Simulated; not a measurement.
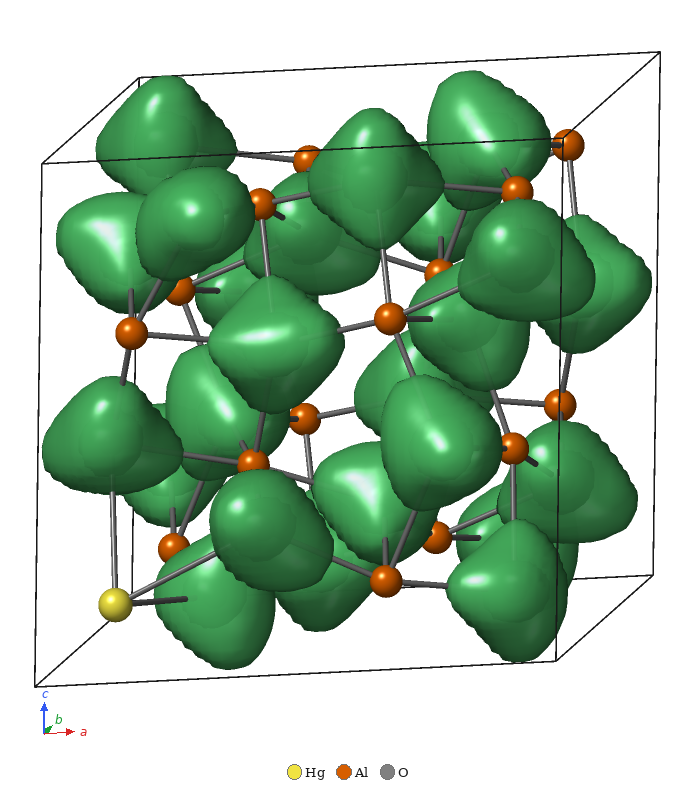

The picture shows: Al$_{15}$HgO$_{24}$ (cell with a defect). Isosurface of the electron localisation function at 0.75 (green), seen slightly off an axis. Only the valence region is drawn (cores and ρ < 0.01 e/Å³ removed). Sticks mark near contacts.

Spin-polarised.

All numbers below come from DFT PBEsol, scalar-relativistic, plane waves, PAW.

In a PAW calculation such maps are meaningful between the atoms, not at the nuclei.

Input file:

```
crystal:
  lattice:
    - [-4.7738611996, -2.7561900487, 4.3382850848]
    - [4.7738611996, -2.7561900487, 4.3382850848]
    - [0.0, 5.5123800973, 4.3382850848]
  atoms:
    - { symbol: Hg, position: [0.1479209713, 0.1479209713, 0.1479209713], spin: 0.143 }
    - { symbol: Al, position: [0.6479209713, 0.6479209713, 0.1479209713] }
    - { symbol: Al, position: [0.6479209713, 0.1479209713, 0.6479209713] }
    - { symbol: Al, position: [0.1479209713, 0.6479209713, 0.6479209713] }
    - { symbol: Al, position: [0.3520790287, 0.3520790287, 0.3520790287] }
    - { symbol: Al, position: [0.8520790287, 0.8520790287, 0.3520790287] }
    - { symbol: Al, position: [0.8520790287, 0.3520790287, 0.8520790287] }
    - { symbol: Al, position: [0.3520790287, 0.8520790287, 0.8520790287] }
    - { symbol: Al, position: [0.6479209713, 0.6479209713, 0.6479209713] }
    - { symbol: Al, position: [0.1479209713, 0.1479209713, 0.6479209713] }
    - { symbol: Al, position: [0.1479209713, 0.6479209713, 0.1479209713] }
    - { symbol: Al, position: [0.6479209713, 0.1479209713, 0.1479209713] }
    - { symbol: Al, position: [0.8520790287, 0.8520790287, 0.8520790287] }
    - { symbol: Al, position: [0.3520790287, 0.3520790287, 0.8520790287] }
    - { symbol: Al, position: [0.3520790287, 0.8520790287, 0.3520790287] }
    - { symbol: Al, position: [0.8520790287, 0.3520790287, 0.3520790287] }
    - { symbol: O, position: [0.4029299275, 0.5970700725, 0.75] }
    - { symbol: O, position: [0.9029299275, 0.0970700725, 0.75] }
    - { symbol: O, position: [0.9029299275, 0.5970700725, 0.25] }
    - { symbol: O, position: [0.4029299275, 0.0970700725, 0.25], spin: 0.143 }
    - { symbol: O, position: [0.4029299275, 0.25, 0.5970700725] }
    - { symbol: O, position: [0.9029299275, 0.75, 0.5970700725] }
    - { symbol: O, position: [0.9029299275, 0.25, 0.0970700725], spin: 0.143 }
    - { symbol: O, position: [0.4029299275, 0.75, 0.0970700725] }
    - { symbol: O, position: [0.5970700725, 0.75, 0.4029299275] }
    - { symbol: O, position: [0.0970700725, 0.25, 0.4029299275], spin: 0.143 }
    - { symbol: O, position: [0.0970700725, 0.75, 0.9029299275] }
    - { symbol: O, position: [0.5970700725, 0.25, 0.9029299275] }
    - { symbol: O, position: [0.75, 0.4029299275, 0.5970700725] }
    - { symbol: O, position: [0.25, 0.9029299275, 0.5970700725] }
    - { symbol: O, position: [0.25, 0.4029299275, 0.0970700725], spin: 0.143 }
    - { symbol: O, position: [0.75, 0.9029299275, 0.0970700725] }
    - { symbol: O, position: [0.25, 0.5970700725, 0.4029299275] }
    - { symbol: O, position: [0.75, 0.0970700725, 0.4029299275] }
    - { symbol: O, position: [0.75, 0.5970700725, 0.9029299275] }
    - { symbol: O, position: [0.25, 0.0970700725, 0.9029299275], spin: 0.143 }
    - { symbol: O, position: [0.5970700725, 0.4029299275, 0.25] }
    - { symbol: O, position: [0.0970700725, 0.9029299275, 0.25], spin: 0.143 }
    - { symbol: O, position: [0.0970700725, 0.4029299275, 0.75] }
    - { symbol: O, position: [0.5970700725, 0.9029299275, 0.75] }
  host:
    lattice:
      - [2.3869305998, 1.3780950243, 4.3382850848]
      - [-2.3869305998, 1.3780950243, 4.3382850848]
      - [0.0, -2.7561900487, 4.3382850848]
    atoms:
      - { symbol: Al, position: [0.1479209713, 0.1479209713, 0.1479209713] }
      - { symbol: Al, position: [0.3520790287, 0.3520790287, 0.3520790287] }
      - { symbol: Al, position: [0.6479209713, 0.6479209713, 0.6479209713] }
      - { symbol: Al, position: [0.8520790287, 0.8520790287, 0.8520790287] }
      - { symbol: O, position: [0.944140145, 0.555859855, 0.25] }
      - { symbol: O, position: [0.444140145, 0.75, 0.055859855] }
      - { symbol: O, position: [0.555859855, 0.25, 0.944140145] }
      - { symbol: O, position: [0.25, 0.944140145, 0.555859855] }
      - { symbol: O, position: [0.75, 0.055859855, 0.444140145] }
      - { symbol: O, position: [0.055859855, 0.444140145, 0.75] }
basis:
  ecutwfc: 420
  xc_grid: 2
kpoints:
  mp_grid: { grid: [2, 2, 2], shift: [0.5, 0.5, 0.5] }
hamiltonian:
  xc: pbesol
scf:
  occupations: { method: gaussian, width: 0.02 }
  lower_state_search: "off"
output:
  forces: true
  stress: false
  eigenvalues: true
  populations: true
  charged_corrections:
    defect_position: [0.14792097, 0.14792097, 0.14792097]
    epsilon: [[9.717, 0.0, 0.0], [0.0, 9.717, 0.0], [0.0, 0.0, 11.8055]]
  write_density: true
  write_potential: true
  elf: true
  volumetric_format: npy
magnetization:
  spin_polarized: true
relax:
  adjacent_minimum: "off"
  f_tol: 0.03
  max_steps: 40
```

Command:

```sh
dft run input.yaml --threads 8 --pin off --max-ram 16384MiB --backend cpu --events-out ev --progress --plain --runs-dir out
```

The fields are those of the run's last geometry, not of the input's.

Question: Where are the electrons localised?

Answer: At this value the surface marks out 24 regions on O in which the atom's valence shell and bonds are merged, counted in one cell of 40 atoms. Regions shared between cells count once.

Values along the shortest contacts:
Al–O (1.81 Å): the ELF peaks at about 0.85 in the valence shell of O, 0.7 Å from its nucleus, and is about 0.85 at the midpoint. Hg–O (2.06 Å): the ELF peaks at about 0.80 in the valence shell of O, 0.6 Å from its nucleus, and drops to about 0.20 between the two atoms; no shared electron pair shows on this line.

Time and hardware: the PBEsol relaxation behind this (40 atoms in its input) took 29 s of wall time on 8 threads of Arm Neoverse V2, with a peak memory of 1.1 GiB. The machine was shared, and the program was a development build.
